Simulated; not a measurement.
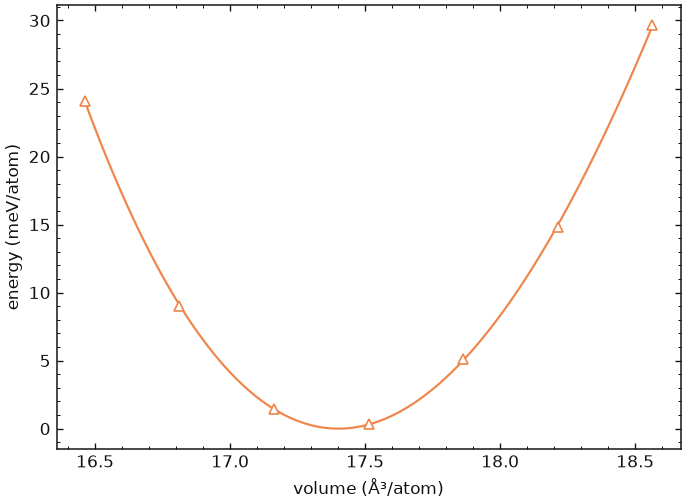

Plotted: energy against volume for InPd, space group Pm-3m (No. 221).

Starting cell:
```cif
data_structure
_symmetry_space_group_name_H-M 'P 1'
_symmetry_Int_Tables_number 1
_cell_length_a 3.2719
_cell_length_b 3.2719
_cell_length_c 3.2719
_cell_angle_alpha 90.000
_cell_angle_beta 90.000
_cell_angle_gamma 90.000
_cell_volume 35.03
loop_
_atom_site_label
_atom_site_type_symbol
_atom_site_fract_x
_atom_site_fract_y
_atom_site_fract_z
_atom_site_occupancy
In1 In 0.00000 0.00000 0.00000 1
Pd1 Pd 0.50000 0.50000 0.50000 1
```

Computed with an electronic-structure code: plane-wave DFT, no spin polarisation; energies at scaled volumes of the given cell, shape and fractions fixed, counted from the fit's minimum, third-order Birch-Murnaghan fit. Level: PBE0.

k mesh 4×4×4; occupations Fermi–Dirac; smearing width 0.05 eV; potentials built-in PAW; wave cutoff 420 eV; density cutoff 1680 eV.

This calculation gives: equilibrium volume 17.40 Å³/atom and bulk modulus 138 GPa.

Now the level changes from PBE0 to PBE. The second calculation uses k mesh 8×8×8. Predict the effect.

The equilibrium volume rises from 17.40 to 18.03 Å³/atom (+3.6 %) and the bulk modulus falls from 138 to 114 GPa (−17 %).

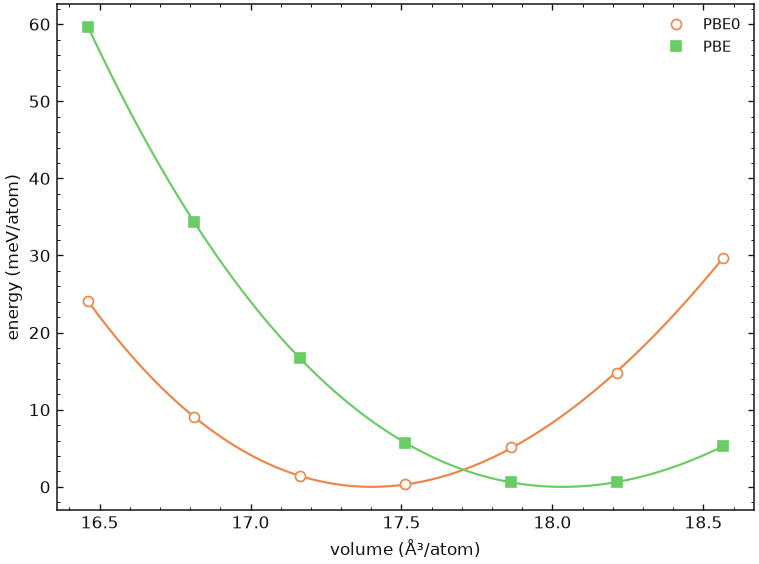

The two results together.

For PBE0, limits of the calculation: coarse k mesh.

V0 and the bulk modulus come from third-order Birch–Murnaghan fits.

Wall time of the runs with 2 atoms in the input: PBE single point (7 runs), 0.91 to 1.4 s each; PBE equation of state, 7.1 s; PBE0 single point (7 runs), 19 to 52 s each; PBE0 equation of state, 3.5 min. They ran on 2 threads of AMD EPYC (Zen 3) or Arm Neoverse V1. Each time covers all that its run computed. The hosts were shared, and the program was a development build.
